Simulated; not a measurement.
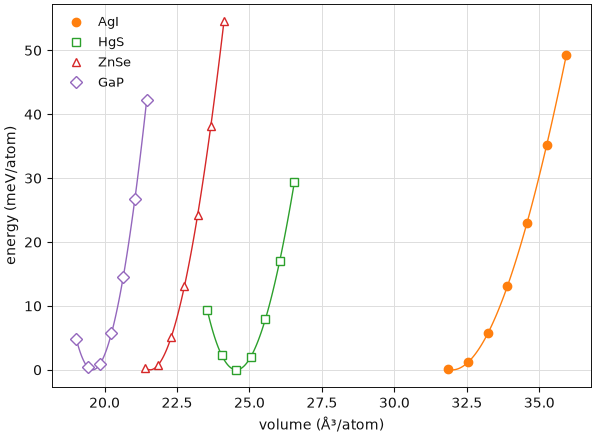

Plotted: energy against volume, with one curve for each compound, for AgI, GaP, HgS and ZnSe (all in space group F-43m (No. 216)).

Computed with an electronic-structure code: all-electron LAPW DFT, no spin polarisation; energies at scaled volumes of the given cell, shape and fractions fixed, counted from the fit's minimum, third-order Birch-Murnaghan fit. Level: LDA.

| setting | value |
| --- | --- |
| occupations | Fermi–Dirac |
| smearing width | 0.05 eV |
| potentials | all electron LAPW, scalar relativistic |

Settings that differ: AgI: k mesh 7×7×7; HgS: k mesh 8×8×8; ZnSe: k mesh 8×8×8; GaP: k mesh 8×8×8.

Question: Order the curves by fitted equilibrium volume, smallest first.

Answer: GaP 19.590, ZnSe 21.577, HgS 24.549, AgI 31.990 Å³/atom.

Question: Order the curves by fitted bulk modulus, smallest first.

Answer: AgI 41.6, HgS 67.3, ZnSe 71.7, GaP 90.2 GPa.

Keep in mind: the fit and the printed pressures may not fully agree, or the minimum may lie near the end of the range (AgI); spin-orbit coupling left out, heavy elements (HgS).

Timing: 4 timed runs behind this (LDA equation of state; inputs of 2 atoms) took 77 s to 3 min of wall time each, on one thread of various Arm Neoverse and Intel Xeon processors. The hosts were shared, so the times are rough. The program was a development build.
